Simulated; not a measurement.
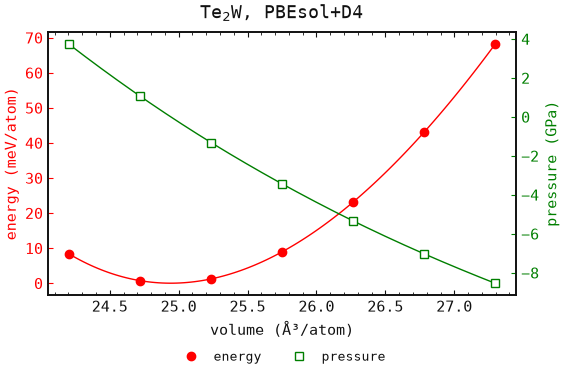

How it was computed, with an electronic-structure code: plane-wave DFT, no spin polarisation; energies at scaled volumes of the given cell, shape and fractions fixed, counted from the fit's minimum, third-order Birch-Murnaghan fit. Level: PBEsol with D4.

k mesh 8×5×2; occupations Fermi–Dirac; smearing width 0.05 eV; potentials built-in PAW; wave cutoff 420 eV; density cutoff 1680 eV.

Cell as given: a = 3.496 Å, b = 6.282 Å, c = 14.070 Å, α = 90.00°, β = 90.00°, γ = 90.00°; 12 atoms.

**Figure.** Energy and pressure against volume for Te₂W, space group Pmn2_1 (No. 31).

A third-order Birch–Murnaghan fit gives V0 = 24.94 Å³/atom, B0 = 116 GPa and B′ = 4.5. The energy is 8.34 meV/atom at volume 24.21 Å³/atom and 68.09 meV/atom at 27.30 Å³/atom; the lowest computed point is at volume 24.72 Å³/atom (0.73 meV/atom). The pressure falls from 3.72 GPa at volume 24.21 Å³/atom to −8.54 GPa at 27.30 Å³/atom, and changes sign near 24.95 Å³/atom.

Note: shape and atomic fractions are frozen while scaling, which makes layered, chain and framework solids too stiff.

The PBEsol+D4 equation of state behind this (12 atoms in its input) took 8.1 min of wall time on 2 threads of Arm Neoverse V1. The host was shared, so the time is rough. The program was a development build.
